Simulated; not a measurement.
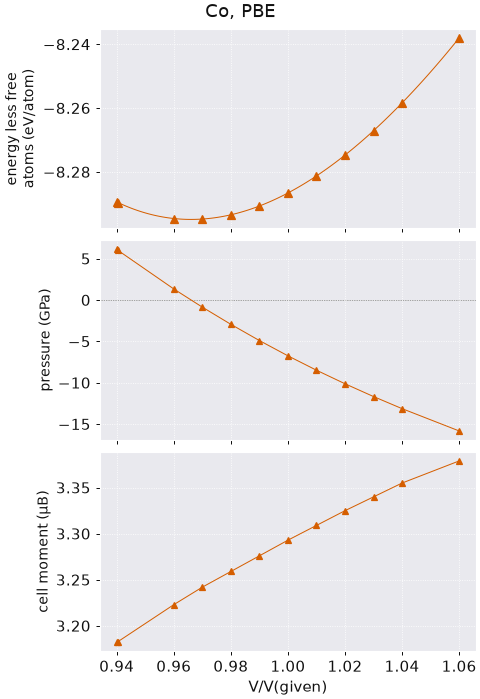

Computed with an electronic-structure code: periodic Kohn-Sham DFT of a crystal at fixed atoms, scaled to the stated factor times the given cell; pressure positive in compression, energy less spherical unpolarised free atoms. Level: PBE, collinear spin. The state reached is ferromagnetic.

- method: all-electron LAPW
- relativity: scalar
- k mesh: 19×19×10
- occupations: Fermi–Dirac
- smearing width: 0.05 eV
- basis error target: 0.5 (meV/atom)
- nucleus: Gaussian

Cell as given: a = 2.519 Å, b = 2.519 Å, c = 4.091 Å, α = 90.00°, β = 90.00°, γ = 120.00°; 2 atoms.

**Figure.** Energy less free atoms, pressure and cell moment against V/V(given) for Co, space group P6_3/mmc (No. 194).

V(given) is 11.24 Å³/atom.

A third-order Birch–Murnaghan fit gives V0 = 10.86 Å³/atom, B0 = 211 GPa and B′ = 4.7. The energy less free atoms is −8.2894 eV/atom at V/V(given) 0.9400 and −8.2380 eV/atom at 1.0600; the lowest computed point is at V/V(given) 0.9700 (−8.2948 eV/atom), and no other minimum shows. The pressure falls from 6.1 GPa at V/V(given) 0.9400 to −15.8 GPa at 1.0600, and changes sign near 0.966. The cell moment rises from 3.182 μB at V/V(given) 0.9400 to 3.379 μB at 1.0600.

Limits of the calculation: the moment on Co can depend on the start; the atomic fractions, and in a volume scan the shape, are frozen while scaling, which makes layered, chain and framework solids too stiff.

Cost: 12 timed runs behind this (inputs of 2 atoms) needed 2.2 to 2.6 min of wall time each (median 2.3 min), on one thread of Arm Neoverse V1. Launch command: `dft run input.yaml --threads 1 --pin off --max-ram 3072MiB --backend cpu --events-out ev --progress --plain --runs-dir out`. The hosts were shared, so the times are rough. The program was a development build.
